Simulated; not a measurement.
## MnAlGe: an electron-density study

Space group P4/nmm; not relaxed (largest force 0.9 eV/Å); spin-polarised. Net moment 3.5 μB in the 6-atom cell of the calculation; other magnetic orders weren't tried.

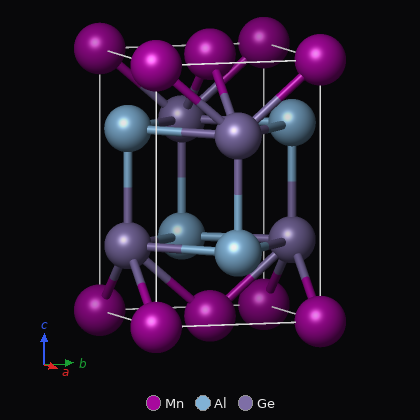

The conventional cell.

```yaml
crystal:
  lattice:
    - [3.91400, 0.00000, 0.00000]
    - [0.00000, 3.91400, 0.00000]
    - [0.00000, 0.00000, 5.93300]
  atoms:
    - { symbol: Mn, position: [0.00000, 0.00000, 0.00000] }
    - { symbol: Mn, position: [0.50000, 0.50000, 0.00000] }
    - { symbol: Al, position: [0.50000, 0.00000, 0.72700] }
    - { symbol: Al, position: [0.00000, 0.50000, 0.27300] }
    - { symbol: Ge, position: [0.50000, 0.00000, 0.28000] }
    - { symbol: Ge, position: [0.00000, 0.50000, 0.72000] }
```

These are results of an electronic-structure code, DFT PBE, scalar-relativistic, plane waves, PAW, not measurements.

Core electrons are frozen (PAW), so the maps are meaningful between the atoms, not at the nuclei.

### 1. Bonding charge

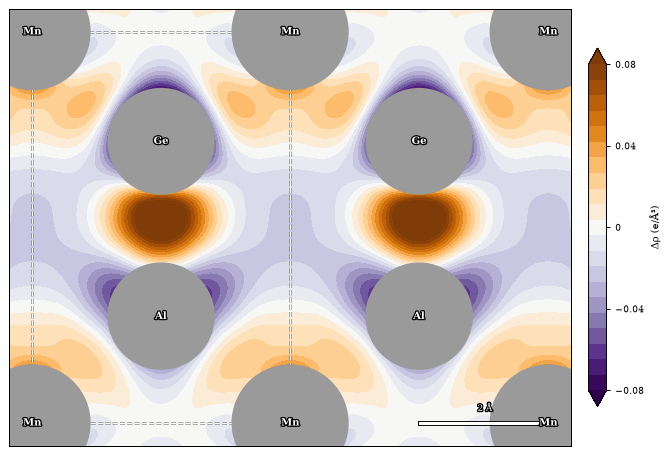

Density of the crystal less the sum of free-atom densities: a map on the (010) plane of the conventional cell, with grey discs over the atomic cores. Cores are masked to 0.9 Å (Mn), 0.8 Å (Al) and 0.8 Å (Ge).

What does the deformation density say about the bonding?

Answer. Al–Mn (2.54 Å): Δρ is +0.02 e/Å³ at the midpoint.
- Ge–Mn (2.57 Å): Δρ is +0.02 e/Å³ at the midpoint.
- Al–Ge (2.65 Å): Δρ is +0.1 e/Å³ at the midpoint, with a peak of 0.11 e/Å³ 1.2 Å from Ge: bond charge of a polar bond.
- Mn–Mn (2.77 Å): Δρ is +0.04 e/Å³ at the midpoint (this contact isn't in the plane drawn).
- Over the whole cell, outside the masked cores, the largest gain, 0.11 e/Å³, lies 1.1 Å from a germanium nucleus and 1.5 Å from an aluminium one, and the largest loss lies at the edge of the masked cores of Al and Ge.
- In all about 0.17 e an atom is rearranged against the free atoms.
- Bader charges: Mn −0.36, Al +1.36 and Ge −0.99 e. Among metals such charges hang on how the charge between the atoms is shared out.

### 2. Taking out a sublattice

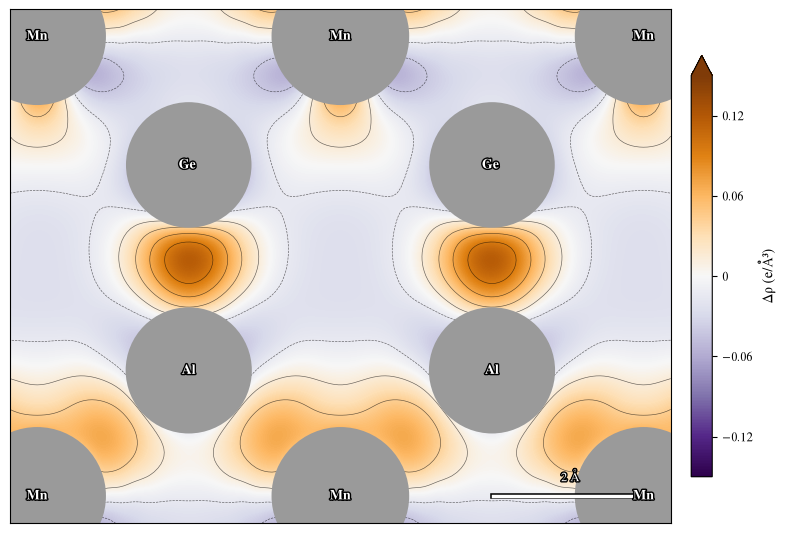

Density of the crystal less the densities of its Al sublattice and of the rest (Mn and Ge), each computed alone with the atoms in place (the rest with spin, the Al sublattice without): a map on the (100) plane of the conventional cell, with grey discs over the atomic cores. Cores are masked to 0.9 Å (Mn), 0.8 Å (Al) and 0.8 Å (Ge).

What does the difference density show?

Answer. Over the whole cell, outside the masked cores, the largest gain, 0.12 e/Å³, lies 1.3 Å from a germanium nucleus and 1.3 Å from an aluminium one, and the largest loss lies at the edge of the masked core of Mn.
About 0.5 e is rearranged for each Al atom.
By Bader's partition Al carries +1.36 e, so it gives electrons to the rest. Among metals such charges hang on how the charge between the atoms is shared out.

What is E(crystal) − E(Al sublattice) − E(rest) for each Al atom?

Answer. E(crystal) − E(Al sublattice) − E(rest) is −3.4 eV for each Al atom (negative: bound). The references are the frozen sublattices, not the elements, so this isn't a formation energy. A moment in a sublattice run without spin would make it less negative.

### 3. Change of volume

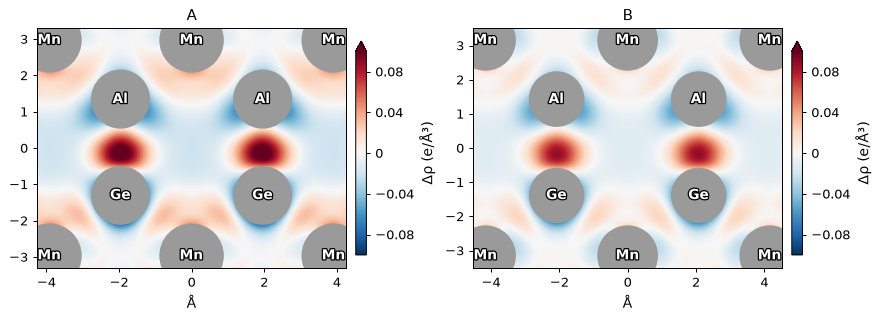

MnAlGe: deformation density on the (010) plane of the conventional cell at two volumes, with the same fractional coordinates and one colour scale. Grey discs cover the cores.

Which panel is the larger cell, by how much, and what changes?

Answer. B is the larger cell: B has 120 % of the volume of A. From A to B, Al–Mn goes from 2.54 to 2.70 Å, and Δρ at its midpoint from +0.02 to +0.014 e/Å³. From A to B, Ge–Mn goes from 2.57 to 2.73 Å, and Δρ at its midpoint from +0.02 to +0.017 e/Å³. From A to B, Al–Ge goes from 2.65 to 2.82 Å, and Δρ at its midpoint from +0.1 to +0.08 e/Å³. The pressure is −1 GPa in A and −13 GPa in B. The rearranged charge is 0.17 e an atom in A and 0.15 e in B. The net moment is 3.49 μB a cell in A and 4.83 μB in B. The scaled cell isn't relaxed: forces reach 0.4 eV/Å.

### 4. Putting it together

The two pressures give a mean stiffness −ΔP/Δln V of about 64 GPa over this range, with the atoms held at their fractional positions.

Run times: 110 s (base cell), 85 s (the rest), 9.2 s (sublattice Al) and 2 min (scaled cell), on 2 threads of Arm Neoverse N1, on a shared host.
